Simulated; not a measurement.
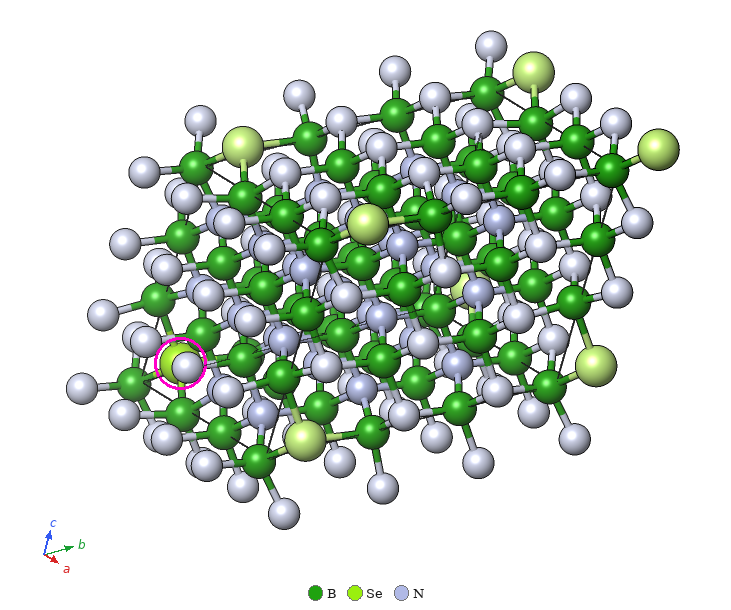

Drawn in the ball-and-stick manner and seen slightly off an axis. One simulation cell is framed, with atoms on its boundary repeated. Every bond is drawn to its end, so some atoms lie outside the box, in fainter colours.

Lattice: a = 7.67 Å, b = 7.67 Å, c = 7.67 Å, α = 60.00°, β = 60.00°, γ = 60.00°.

The composition is B$_{27}$SeN$_{26}$.

### What kind of lattice is this?

Face-centred cubic.

### What is the coordination of N?

Four B in a distorted tetrahedral arrangement at about 1.5 to 1.6 Å.

### What is the topology of the bonding, in broad terms?

The bonds build a three-dimensional framework.

### How highly coordinated are the atoms?

From the bonds in the picture, the coordination numbers come out as B 4.

The structure was taken from a structure as deposited in the Crystallography Open Database, repeated into a supercell with a point defect put in. The atoms were relaxed in a fixed cell with the program, DFT, PBE, plane-wave PAW, scalar-relativistic.

At this level of theory the cell isn't at rest (compressed, at 19 GPa), so its distances can differ from those at equilibrium, the more so the softer the solid.

Run time: the run behind this (54 atoms in its input) needed 79 s (wall time) on 4 threads of AMD EPYC 9R45 (Zen 5), with a peak memory of 2.2 GiB. The command was `dft run input.yaml --threads 4 --pin off --max-ram 8192MiB --backend cpu --events-out ev --progress --plain --runs-dir out`. The host was shared, so the time is rough. The program was a development build.
